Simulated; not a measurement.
# Single-point calculation of Y

Y (slab, 5 atoms in the cell), computed with DFT PBEsol, scalar-relativistic, plane waves, PAW, no spin polarisation.

The structure derives from an entry of the Crystallography Open Database. Figures and captions count atoms from 1; the log counts them from 0 in places.

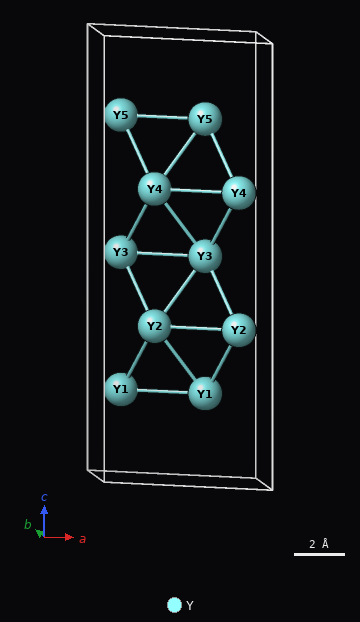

Fig. 1: The structure (ball-and-stick view of the 2 × 1 repeat of the cell, with the vacuum cut short, seen slightly off an axis; atoms are numbered from 1 in the order of the input). Near neighbours in the crystal (not all of them lie inside the picture): Y has 9 Y at 3.48 to 3.60 Å; Y has 12 Y at 3.48 to 3.60 Å.

## Key numbers

```json
{"quantity": "outcome", "value": "converged"}
{"quantity": "electrons treated", "value": "55"}
{"quantity": "free energy", "value": "−18973.8192 eV"}
{"quantity": "work function, top face", "value": "3.33 eV"}
{"quantity": "work function, bottom face", "value": "3.33 eV"}
{"quantity": "Fermi energy", "value": "3.803 eV"}
{"quantity": "gap on the k-point mesh", "value": "none (metallic)"}
{"quantity": "work function (upper face)", "value": "3.33 eV"}
{"quantity": "largest force (length of the vector)", "value": "0.193 eV/Å"}
{"quantity": "hardware", "value": "1 thread of Arm Neoverse V1, 24 GiB of memory available, shared host"}
{"quantity": "wall time", "value": "21 s"}
{"quantity": "peak memory", "value": "0.43 GiB"}
```

## Remarks

The program warns: the density in the vacuum is higher than it should be, so vacuum levels may be off; the exchange-correlation potential is rough where the density is thin.

## Input
```yaml
crystal:
  lattice:
    - [3.5978211078, 0.0, 0.0]
    - [-1.7989105539, 3.1158044777, 0.0]
    - [0.0, 0.0, 26.1691655147]
  atoms:
    - { symbol: "Y", position: [0.3333333333, 0.6666666667, 0.2865968346] }
    - { symbol: "Y", position: [0.6666666667, 0.3333333333, 0.3932984173] }
    - { symbol: "Y", position: [0.3333333333, 0.6666666667, 0.5] }
    - { symbol: "Y", position: [0.6666666667, 0.3333333333, 0.6067015827] }
    - { symbol: "Y", position: [0.3333333333, 0.6666666667, 0.7134031654] }
basis:
  ecutwfc: 420
kpoints:
  mp_grid: { grid: [12, 12, 1] }
hamiltonian:
  xc: pbesol
scf:
  occupations: { method: gaussian, width: 0.1 }
output:
  forces: true
  stress: true
  eigenvalues: true
  write_density: true
  write_potential: true
  elf: true
  volumetric_format: npy
efield:
  axis: 3
  dipole_correction: true
```

Launched with:
```bash
dft run input.yaml --threads 1 --pin off --max-ram 2560MiB --backend cpu --events-out ev --progress --plain --runs-dir out
```

## What the program printed
```
Engine: dft, aarch64-unknown-linux-gnu
Pseudopotentials: kind: paw
Pseudopotential: Y, paw, valence charge 11, recommended cutoff 420 eV (normal), Y.paw
Functional definition: PBEsol
  exchange = pbesol_x
  correlation = pbesol_c
Crystal: 5 atoms, lattice volume = 293.359 Å³
Basis set: ecut = 420 eV, 5619 PW (Γ), exchange–correlation on 50×50×360 points (8 copies of the dense FFT grid, shifted against one another)
Bands: 33, of which v1, the nominal top of the filled ones, is band 28 counted from 1 (27 counted from 0)
Symmetry: 6 space group operations
k-points: 19 of 144 (time reversal used)
Non-local potential: Y, projectors of the file, l = 0: 3, l = 1: 2, l = 2: 2, l = 3: 1
PAW form: soft (Blöchl's): semilocal exchange-correlation on the pseudo side does not see the compensation charge
PAW frozen core: Y, regenerated for the run's functional, and the local potential with it (the file was generated under x = pbe(κ = 0.804, μ = 0.2195149727645171), c = pbe(β = 0.06672455060314922))
PAW one-centre angular grid: Y, 590 points (default); XC on 64 Gauss nodes
Initial density: superposition of atomic densities (neutral atoms: chi_scale 0, normalization atom), corrected by the library's trained network
Initial wavefunctions: pseudopotential atomic-orbital guess
Functional: x = pbesol(κ = 0.804, μ = 0.12345679012345678), c = pbesol(β = 0.046)
SCF iter   1: F=—  HF=-18973.822107 eV  |F-HF|=—  |Δ(HF+E_count)|=         —  Δρ=2.90e-3  dr2=1.10e-1  ethr=1.77e-3  p=0.000 e·Å  D=7.84e-14 V/Å  ΔV_dip=-0.00 eV  dr2_dipole=1.69e-6  V_vac-E_F(+/−)=3.15/3.15 eV  ⟨swp⟩=8.4  Hψ=2991  notcnv=0
efield: sawtooth ramp at fractional position 0.9500 (placed from the atoms, in the widest stretch of the axis that holds none; the zero of the levels goes with the place), width 0.1000; the density the first Hamiltonian is built on has a dipole p = 0.000 e·Å; the dipole correction subtracts the counter field D = 7.84e-14 V/Å, which shifts the + side's vacuum level by -0.00 eV against the − side's; the planar-averaged density in the ramp window peaks in size at 2.0e-4 e/Å³
preconditioner: auto → LDOS  [metal: Δε(μ)=0.012 eV  Ē_g=1.859 eV  σ=0.100 eV  W_gap=0.07  n_scr=34 (ndim 8)  ℏωp=8.4 eV  f_vac=0.395  D(μ)=13.89/eV (n_scr^D=126)  β→1.0]
SCF iter   2: F=—  HF=-18973.819297 eV  |F-HF|=—  |Δ(HF+E_count)|=   2.81e-3  Δρ=8.87e-4  dr2=8.82e-3  ethr=2.00e-4  p=0.000 e·Å  D=1.84e-6 V/Å  ΔV_dip=-0.00 eV  dr2_dipole=1.31e-6  V_vac-E_F(+/−)=3.32/3.32 eV  ⟨swp⟩=1.4  Hψ=835  notcnv=0
SCF iter   3: F=—  HF=-18973.819322 eV  |F-HF|=—  |Δ(HF+E_count)|=   2.45e-5  Δρ=4.25e-4  dr2=1.96e-3  ethr=1.60e-5  p=0.000 e·Å  D=1.60e-6 V/Å  ΔV_dip=-0.00 eV  dr2_dipole=3.58e-8  V_vac-E_F(+/−)=3.33/3.33 eV  ⟨swp⟩=2.1  Hψ=990  notcnv=0
SCF iter   4: F=—  HF=-18973.819135 eV  |F-HF|=—  |Δ(HF+E_count)|=   1.87e-4  Δρ=1.28e-4  dr2=1.78e-4  ethr=3.56e-6  p=0.000 e·Å  D=2.16e-6 V/Å  ΔV_dip=-0.00 eV  dr2_dipole=6.15e-11  V_vac-E_F(+/−)=3.34/3.34 eV  ⟨swp⟩=2.0  Hψ=1004  notcnv=0
SCF iter   5: F=—  HF=-18973.819134 eV  |F-HF|=—  |Δ(HF+E_count)|=   6.60e-7  Δρ=3.67e-5  dr2=3.24e-5  ethr=3.23e-7  p=0.000 e·Å  D=1.27e-6 V/Å  ΔV_dip=-0.00 eV  dr2_dipole=2.25e-10  V_vac-E_F(+/−)=3.33/3.33 eV  ⟨swp⟩=2.5  Hψ=1009  notcnv=0
SCF iter   6: F=—  HF=-18973.819201 eV  |F-HF|=—  |Δ(HF+E_count)|=   6.67e-5  Δρ=1.27e-5  dr2=1.08e-6  ethr=5.90e-8  p=0.000 e·Å  D=7.92e-7 V/Å  ΔV_dip=-0.00 eV  dr2_dipole=1.09e-10  V_vac-E_F(+/−)=3.33/3.33 eV  ⟨swp⟩=1.0  Hψ=625  notcnv=0
SCF iter   7: F=—  HF=-18973.819201 eV  |F-HF|=—  |Δ(HF+E_count)|=   1.60e-7  Δρ=4.66e-6  dr2=3.72e-7  ethr=1.97e-9  p=0.000 e·Å  D=3.47e-7 V/Å  ΔV_dip=-0.00 eV  dr2_dipole=1.48e-12  V_vac-E_F(+/−)=3.33/3.33 eV  ⟨swp⟩=2.1  Hψ=738  notcnv=0
SCF iter   8: F=-18973.819201 eV  HF=-18973.819201 eV  |F-HF|=4.05e-8  |Δ(HF+E_count)|=   6.64e-9  Δρ=1.74e-6  dr2=5.57e-8  ethr=1.82e-10  p=0.000 e·Å  D=1.41e-7 V/Å  ΔV_dip=-0.00 eV  dr2_dipole=4.20e-12  V_vac-E_F(+/−)=3.33/3.33 eV  ⟨swp⟩=10.6  Hψ=4571  notcnv=0
WARN: efield: at this solve's end the planar-averaged density reaches 1.66e-5 e/Å³ inside the ramp window [0.9118, 0.0882] (bound 1e-5 e/Å³); the window's nearer edge stands 5.19 Å from this solve's nearest atom along the axis. Its work functions, free energy, forces, stress, dipole, levels and responses can be off, and this figure does not tell by how much. A short vacuum, a low `basis.ecutwfc` or `basis.ecutrho_ratio` and negative occupations (`scf.occupations.method`) can put density there. See the manual's quickstart, § The vacuum guard
SCF 1 converged in 8 iterations: F = -18973.819201 eV  dr2 = 5.57e-8
  greatest PAW one-centre occupation: 0.993 electrons in one spin orbital (limit 2), on the Y atom at site 2 (counted from 0), in its partial waves of l = 0
WARN: The output density's exchange-correlation potential varies sharply where the density is thin. Do not read a vacuum level from v_tot or v_xc, or from such a field of the output density. On a cell that repeats whose density bears no net charge and no dipole along the vacuum's axis use v_es (v_loc + v_h of the components); under efield.dipole_correction with no amplitude use v_es + v_field, which holds any external_charges[].barrier, or the levels of the report's work_function block, which leave it out; under a non-zero efield.amplitude the vacuum is tilted and has no level; on a cell that repeats and bears such a dipole with no correction it is tilted too, and efield.dipole_correction with no amplitude gives each side of its ramp a level where efield: is served; in a cell that repeats whose density bears a net charge (total_charge, or a fill off its count) it is curved and has none; of a slab under crystal.periodic whose density bears no net charge use v_es, which has a level on each side, short of where the two are joined; of another it falls or rises all the way out and has none; of a slab beside external_charges read slab_vacuum_level instead, which it has where they leave it neutral. The grid or the basis barely resolves most such structure, and the values can differ between equally converged runs; as a rule a tighter scf.convergence.dr2_threshold does not remove it. Where the density itself ripples (under the LDA too) a higher basis.ecutwfc lessens it. The files hold the spikes' plane waves up to the density's cutoff. Files: v_tot_of_output_density and the like, and their columns of v_z.tsv (output.write_potential); v_xc_of_output_density and the like, and their columns of v_comp_z.tsv (output.write_potential_components). Measured: with its Gaussian average of σ = 0.25 Å subtracted twice, the exchange-correlation potential is over 0.1 eV at 1875 of the grid points where the equally averaged density (valence and model cores) is under 1e-3 e/Å³, and 0.699 eV at the most among them, at an averaged density of 3.9e-7 e/Å³. The input density's (outcome.potential() and, of a run that writes arrays, v_tot and v_xc) is over 0.1 eV, so measured, at 445 points of its own thin density, 0.570 eV at the most. See output.write_potential in the manual, Limitations
SCF converged after 8 iterations
Free energy (F): -18973.819201 eV
Harris-Foulkes:  -18973.819201 eV  (|F-HF|=4.05e-8)
Internal energy: -18973.748974 eV  (E = F + TS)
E sigma→0 (E₀):  -18973.784087 eV
Entropy (-TS):   -0.070227 eV (-14.045 meV/atom)
Fermi energy:    3.803417 eV
Dipole field:    D = -0.000002 V/Å  (p = -0.000003 e·Å, saw-weighted, corrected)
Work function:   Φ+ = 3.3308 eV   Φ− = 3.3308 eV
Levels:          The Fermi level and band energies are counted from a zero that moves with the ramp; work functions are not
Vacuum region:   at the solve's end the planar-averaged density reaches 1.66e-5 e/Å³ inside the ramp window [0.9118, 0.0882] (bound 1e-5 e/Å³)
--- Per-component energies (eV) ---
  E_band       = -912.089868
  E_kinetic    = 1522.399836
  E_local      = -26895.563018  (includes V_loc(G=0)·N_el)
  E_nonlocal   = 259.689930
  E_hartree    = 12730.698789
  E_xc         = -855.253866
  E_vxc        = -986.461188  (∫ρ·V_xc dr)
  E_paw        = -13867.414783  (= ΣΔE_a)
  E_vpaw       = -273.576261  (= ΣTr[D̂ρ^β])
  E_aug_tail   = 0.000012  (compensation charges beyond the density's cutoff)
  E_efield     = 0.000000  (sawtooth field / dipole correction)
  E_vefield    = 0.000000  (∫n·V_field dr)
  E_ewald      = 8130.950262
  E_core_change = 0.743864  (= ΣΔE_core)
  E_smearing   = -0.070227  (= −TS)
  E_closure    = 0.000000  (closes the sum)
  Σ components = -18973.819201   (vs F -18973.819201, Δ=0.00e0)
--- Forces (eV/Å), atoms counted from 1 ---
  atom   1  Y      0.00000000    -0.00000000     0.14199951
  atom   2  Y      0.00000000     0.00000000    -0.19330099
  atom   3  Y     -0.00000000    -0.00000000     0.00000203
  atom   4  Y      0.00000000     0.00000000     0.19329674
  atom   5  Y     -0.00000000    -0.00000000    -0.14199671
  max |Σ_I F_I| component: 5.85e-7 eV/Å
--- Stress (GPa, compression-positive) ---
       -0.853746      -0.000000       0.000000
       -0.000000      -0.853746       0.000000
        0.000000       0.000000      -0.276973
  P = ⅓ Tr σ = -0.6615 GPa (-6.615 kbar)
--- Band table (eV; the first three rows and the last of 19) ---
  k-point 0: bands = ["-39.1305", "-39.1305", "-38.6149", "-38.4922", "-38.4827", "-19.2607", "-19.2535", "-18.9061", "-18.9061", "-18.9061", "-18.9061", "-18.8562", "-18.5423", "-18.4374", "-18.4374", "-18.3443", "-18.2971", "-18.2971", "-18.2860", "-18.2860", "-0.7294", "-0.2324", "0.4363", "1.2476", "1.7658", "3.9481", "3.9636", "4.7309", "4.7640", "5.2342", "5.3766", "5.3766", "5.3899"]
  k-point 1: bands = ["-39.1277", "-39.1277", "-38.6116", "-38.4894", "-38.4804", "-19.2540", "-19.2480", "-18.9387", "-18.9367", "-18.9129", "-18.9129", "-18.8463", "-18.5552", "-18.4511", "-18.4454", "-18.3608", "-18.3141", "-18.3106", "-18.3038", "-18.2914", "-0.5778", "-0.0857", "0.5792", "1.3894", "1.9107", "3.9619", "3.9749", "4.5808", "4.6042", "5.1529", "5.1817", "5.2149", "5.2880"]
  k-point 2: bands = ["-39.1200", "-39.1200", "-38.6024", "-38.4819", "-38.4743", "-19.2364", "-19.2331", "-19.0201", "-19.0180", "-18.9313", "-18.9313", "-18.8263", "-18.6113", "-18.4712", "-18.4672", "-18.4196", "-18.3861", "-18.3323", "-18.3219", "-18.3061", "-0.1463", "0.3274", "0.9750", "1.7743", "2.3000", "3.9078", "3.9423", "4.1746", "4.3729", "4.6675", "4.7504", "5.0333", "5.1166"]
  k-point 18: bands = ["-39.0831", "-39.0831", "-38.5578", "-38.4455", "-38.4454", "-19.2135", "-19.2124", "-19.1999", "-19.1998", "-19.1615", "-19.1600", "-18.8044", "-18.7637", "-18.7418", "-18.5884", "-18.5774", "-18.5459", "-18.4988", "-18.4320", "-18.4179", "3.0806", "3.1261", "3.2400", "3.2423", "3.2855", "3.3752", "3.3823", "3.7328", "3.8067", "4.1415", "4.2962", "4.3280", "4.3357"]
```

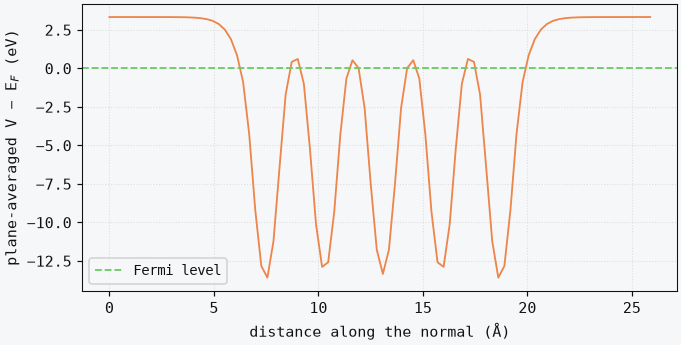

Fig. 2: Plane average of the electrostatic potential energy of an electron across the cell, from the Fermi level. The vacuum level lies 3.33 eV above the Fermi level.

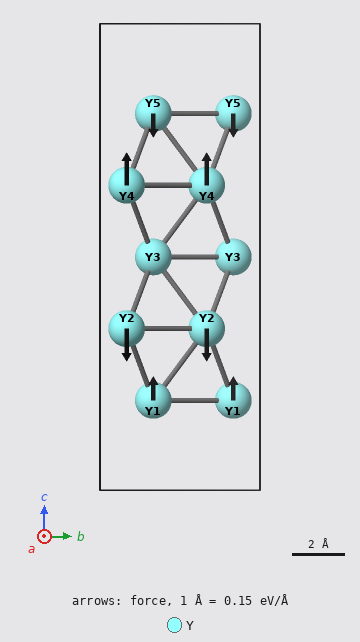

Fig. 3: Forces on the atoms as black arrows (ball-and-stick view of the 1 × 2 repeat of the cell, with the vacuum cut short, along the a axis; atoms are numbered from 1 in the order of the input). The largest act on Y2, Y4 (0.19 eV/Å); Y1, Y5 (0.14 eV/Å). The geometry is not a stationary point of this energy.

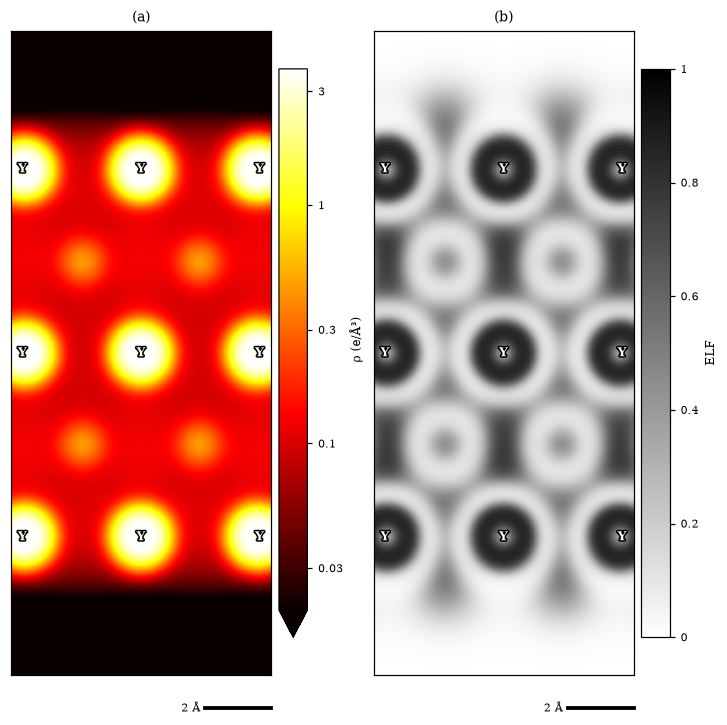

Fig. 4: (a) valence electron density; (b) ELF on the (100) plane of the calculation cell, a cut from vacuum to vacuum. The plane passes through Y nuclei. Y–Y (3.60 Å): the density is about 0.1 e/Å³ at the midpoint; the ELF is about 0.25 at the midpoint; no localised pair between them. The density dies away to nearly zero in the vacuum. The strong features right at Y lie inside the PAW spheres (semicore, d or f shells) and say nothing about bonding. The fields are those of the smooth PAW valence density.

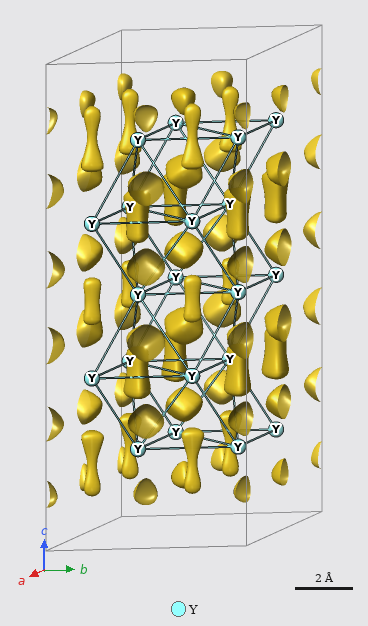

Fig. 5: Isosurface of the electron localisation function at 0.6 (yellow), seen slightly off an axis. Core shells and regions of very low density are left out. Sticks mark near contacts. Counts are for one cell; the picture repeats the cell along the surface.  Values along some short contacts: Y–Y (3.48 Å): the ELF is about 0.20 at the midpoint (no localised pair between them). Y–Y (3.60 Å): the ELF is about 0.25 at the midpoint (no shared electron pair).

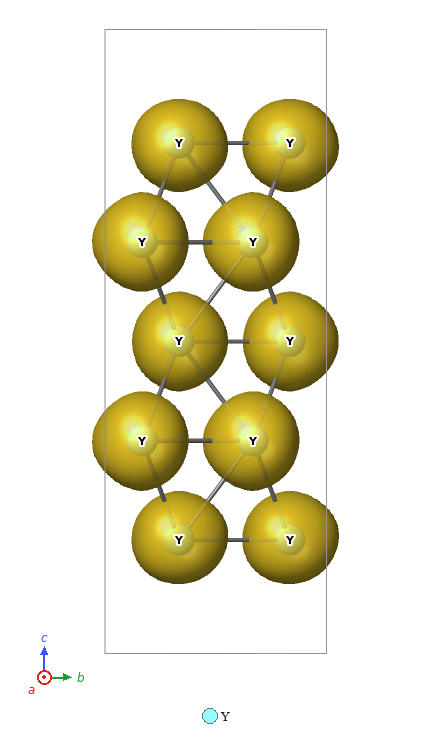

Fig. 6: Isosurface of the valence electron density at 0.15 e/Å³ (yellow), seen along the a axis. Sticks mark near contacts. At this value the density breaks into separate islands; it holds about 80 % of the electrons treated as valence (semicore included). It is pinched off along the Y–Y (3.48 Å) and Y–Y (3.60 Å) contacts. On the grid the lowest density along these lines, outside the cores, is 0.11 e/Å³ (Y–Y, 3.48 Å) and 0.1 e/Å³ (Y–Y, 3.60 Å).
